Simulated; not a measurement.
# Calculations on ZnSe

## 1. One mode

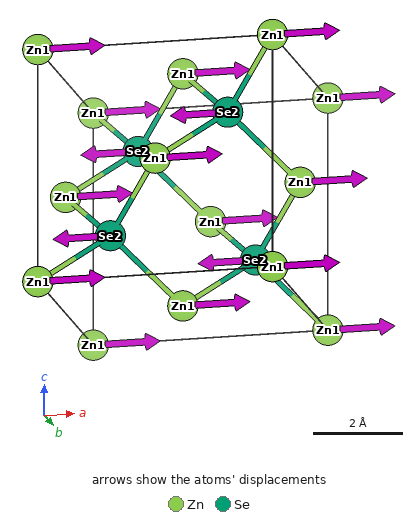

One vibrational mode of a crystal of ZnSe relaxed at 5 GPa at the zone centre. The purple arrows are the displacements of the atoms (eigenvector over the root of the mass), of arbitrary overall length and sign. Style: ball-and-stick. Shown: the conventional cell (4 times the calculation's cell), from a free direction. Lengths and directions refer to the drawn axes.

Method: DFT LDA, scalar-relativistic, plane waves, PAW. (plane-wave cutoff 420 eV; k-point mesh 8 × 8 × 8; occupations fixed; target pressure 5 GPa; no spin polarisation)

Frequencies are those without the non-analytic (LO–TO) term.

Describe the mode and give its frequency.

This is the T₂ mode (triply degenerate; one member of the set is drawn) at 241 cm⁻¹, the only optical level, infrared- and Raman-active by symmetry. The Zn sublattice moves against the Se sublattice, along a; the kinetic energy is shared as Zn 55 %, Se 45 %. Its infrared intensity is 6.8 (D/Å)²/amu for the set. The value is the transverse one; the longitudinal partner lies at 272 cm⁻¹.

## 2. One mode

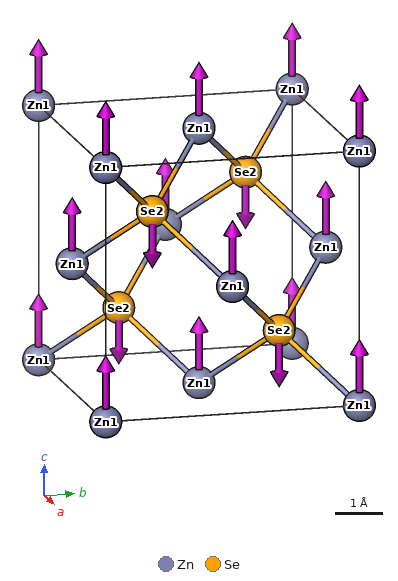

One vibrational mode of crystalline ZnSe at 1.02 times its rest volume at the zone centre. Displacements are drawn as purple arrows; their common scale and sign are arbitrary. A ball-and-stick model of the conventional cell (4 times the calculation's cell), seen slightly off an axis. Lengths and directions refer to the drawn axes.

Theory: DFT LDA, scalar-relativistic, plane waves, PAW. Set-up: plane-wave cutoff 420 eV; k-point mesh 8 × 8 × 8; occupations fixed; no spin polarisation.

Frequencies are those without the non-analytic (LO–TO) term.

**Give the symmetry, activity and frequency of this mode.**

This is the T₂ mode (triply degenerate; one member of the set is drawn) at 211 cm⁻¹, the only optical level, infrared- and Raman-active by symmetry. The Zn sublattice moves against the Se sublattice, along c; the kinetic energy is shared as Zn 55 %, Se 45 %. Its infrared intensity is 7.8 (D/Å)²/amu for the set. The value is the transverse one; the longitudinal partner lies at 247 cm⁻¹.

## 3. Softest mode

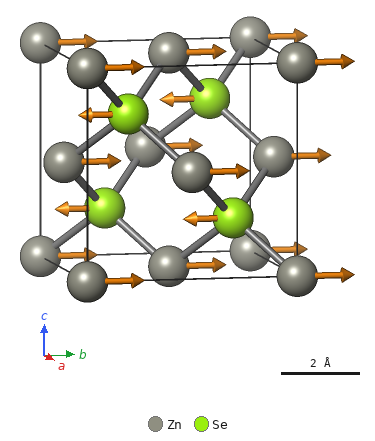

The lowest optical mode of a crystal of ZnSe, space group F-43m (No. 216), at the zone centre. The orange arrows give the relative displacements of the atoms. The picture is a ball-and-stick view of the conventional cell (4 times the calculation's cell), seen slightly off an axis. Lengths and directions refer to the drawn axes.

Theory: DFT LDA, scalar-relativistic, plane waves, PAW. (plane-wave cutoff 420 eV; k-point mesh 8 × 8 × 8; occupations fixed; no spin polarisation)

Frequencies are those without the non-analytic (LO–TO) term.

Question: Is the structure stable against all modes at this point?

Answer: Yes: this softest mode has a real frequency, and so have all others here. That speaks for this wave vector alone: the rest of the zone isn't judged here. This is the T₂ mode (triply degenerate; one member of the set is drawn) at 218 cm⁻¹, the only optical level, infrared- and Raman-active by symmetry. The Zn sublattice moves against the Se sublattice, along b; the kinetic energy is shared as Zn 55 %, Se 45 %. Its infrared intensity is 7.5 (D/Å)²/amu for the set. The value is the transverse one; the longitudinal partner lies at 253 cm⁻¹.

## 4. Softest mode

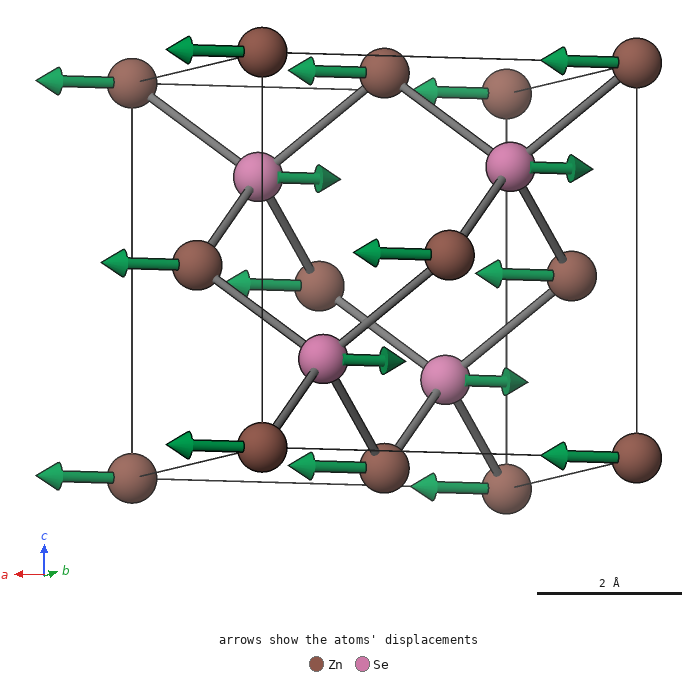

The lowest optical mode of crystalline ZnSe at 0.98 times its rest volume, space group F-43m (No. 216), at the zone centre. Displacements are drawn as green arrows; their common scale and sign are arbitrary. A ball-and-stick model of the conventional cell (4 times the calculation's cell), seen from a free direction. Lengths and directions refer to the drawn axes.

All numbers below come from DFT LDA, scalar-relativistic, plane waves, PAW. (plane-wave cutoff 420 eV; k-point mesh 8 × 8 × 8; occupations fixed; no spin polarisation)

Frequencies are those without the non-analytic (LO–TO) term.

Question: Is this crystal at a minimum with respect to the drawn distortion?

Answer: Yes: this softest mode has a real frequency, and so have all others here. That speaks for this wave vector alone: the rest of the zone isn't judged here. This is the T₂ mode (triply degenerate; one member of the set is drawn) at 225 cm⁻¹, the only optical level, infrared- and Raman-active by symmetry. The Zn sublattice moves against the Se sublattice, along a; the kinetic energy is shared as Zn 55 %, Se 45 %. Its infrared intensity is 7.3 (D/Å)²/amu for the set. The value is the transverse one; the longitudinal partner lies at 259 cm⁻¹.

Run times: 4 timed runs behind this (LDA phonon) needed 39 to 43 s of wall time each, on one thread of Intel Xeon 6975P-C (Granite Rapids). Launch command: `dft run input.yaml --threads 1 --pin off --max-ram 3072MiB --backend cpu --events-out ev --progress --plain --runs-dir out`. The hosts were shared, so the times are rough. The program was a development build.
